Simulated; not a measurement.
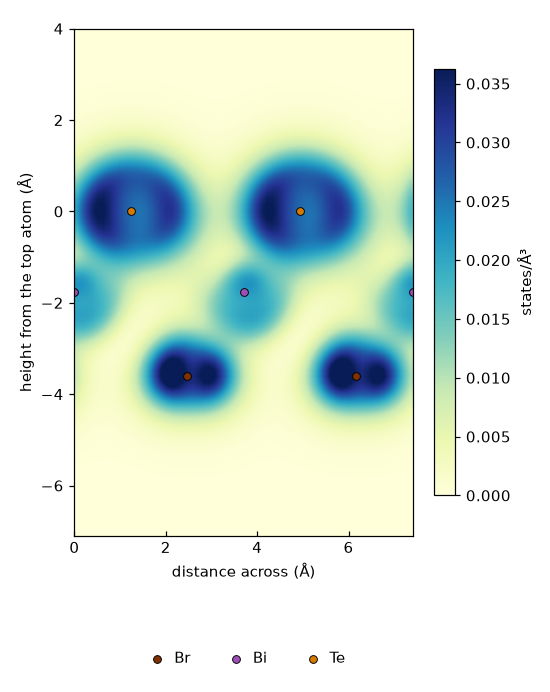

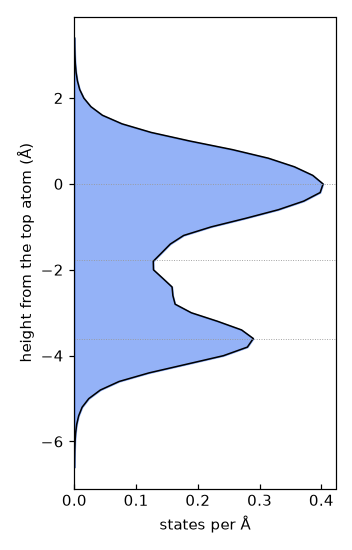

Density of all states between −1.45 and −1.10 eV (zero: the middle of the gap) of monolayer BiTeBr: side view, averaged along the second cell vector, and the full density summed over planes, the part near the nuclei included (dotted lines mark the atomic planes).

The first picture shows the smooth PAW orbitals' density alone; the shares below count all of it.

These are results of an electronic-structure code, DFT PBE+D3(BJ), scalar-relativistic, plane waves, PAW, not measurements. Cutoff 420 eV, 24 × 24 k-points, Gaussian smearing 0.05 eV, dipole correction. No spin polarisation. Spin–orbit coupling is left out; with Bi and Te it can shift levels and gaps. The run couldn't confirm all of its levels under its output density. The run warns that the functional's potential is rough in the thin density of the vacuum, where the tip is; weak contrasts and barriers may feel it.

```xyz
3
Lattice="4.2756 0.0000 0.0000 -2.1378 3.7028 0.0000 0.0000 0.0000 23.6020" Properties=species:S:1:pos:R:3 pbc="T T T"
Br    2.1378    1.2343   10.0000
Bi    0.0000    0.0000   11.8316
Te    0.0000    2.4685   13.6020
```

The last single point, restarted from the relaxation's density, took 100 s on 1 thread of Arm Neoverse V2, with other jobs on the host, peak memory 0.81 GiB.

Where in the slab do these states sit?

The window holds 1.4 states per cell. Shares by plane (space cut midway between planes), top to bottom: Te 49 %, Bi 21 %, Br 29 %; the outer planes' shares include the vacuum, and density in a gap between layers is shared out between the planes on either side.
